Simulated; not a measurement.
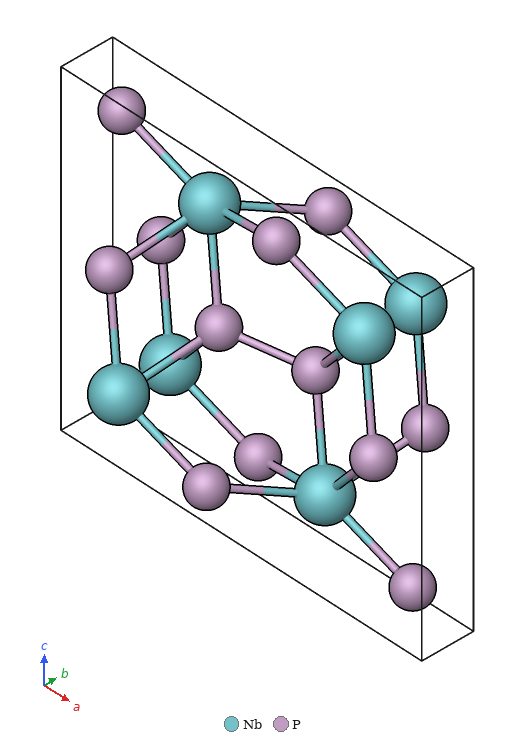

An orthographic ball-and-stick view of the structure, slightly off an axis. One conventional unit cell is outlined, and atoms on its boundary appear in each equivalent place. Cell: a = 8.89 Å, b = 3.28 Å, c = 7.57 Å, α = 90.00°, β = 118.97°, γ = 90.00°.

It goes back to a structure listed in the Materials Project. Earlier steps of the study may have refined or changed the cell and positions. It went into a calculation with the program.

Q: Describe the arrangement of the atoms.

A: Chemical formula NbP$_{2}$. It is base-centred monoclinic, space group C2/m (No. 12). Atoms per cell: 12 (4 Nb, 8 P). The numbers of neighbours within bonding distance are Nb 9 and P 4 to 5 (mean 4.5). Some metal-metal contacts may not be counted.

Theory: DFT PBEsol, scalar-relativistic, plane waves, PAW. Numerical settings: a kinetic-energy cutoff of 420 eV, k-points about 0.17 Å⁻¹ apart, Gaussian smearing of 0.1 eV, no spin polarisation.

Q: Is it a metal or an insulator at this level of theory?

A: No gap: in this calculation bands cross the Fermi level.

Q: Give the Bader charge of each element.

A: Nb +1.29 e; P -0.80 to -0.49 e.

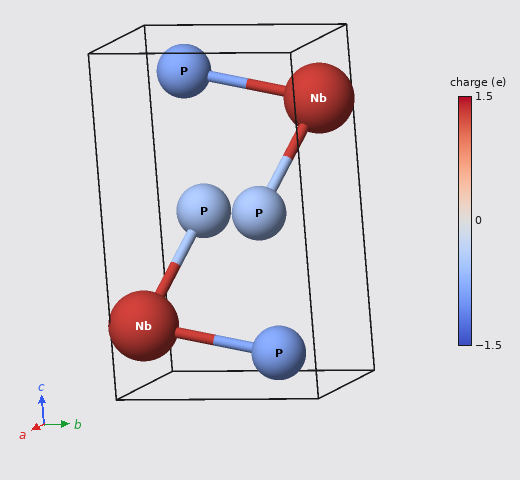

The atoms coloured by those charges. The run's cell of 6 atoms is drawn in a reduced setting, so axes and origin can differ from the first picture.

Q: Is the structure in equilibrium?

A: No. The largest force is 0.10 eV/Å, on P. The pressure is -4.8 GPa, so the cell would contract.

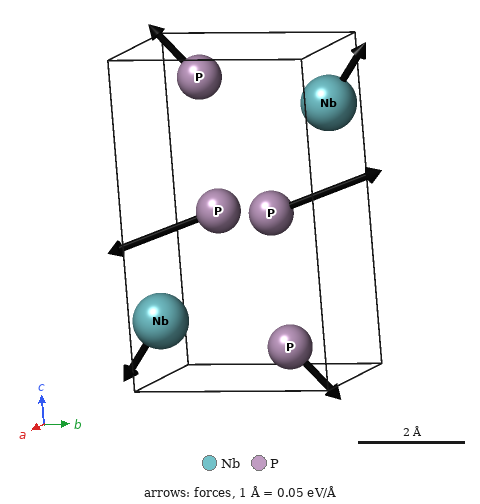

The forces as arrows. The run's cell of 6 atoms is drawn in a reduced setting, so axes and origin can differ from the first picture.

The PBEsol single point behind this (6 atoms in its input) took 1.8 min of wall time on one thread of AMD EPYC 9R45 (Zen 5), with a peak memory of 1.7 GiB. Launch command: `dft run input.yaml --threads 1 --pin off --max-ram 2560MiB --backend cpu --events-out ev --progress --plain --runs-dir out`. The host was shared with other jobs. The program was a development build.
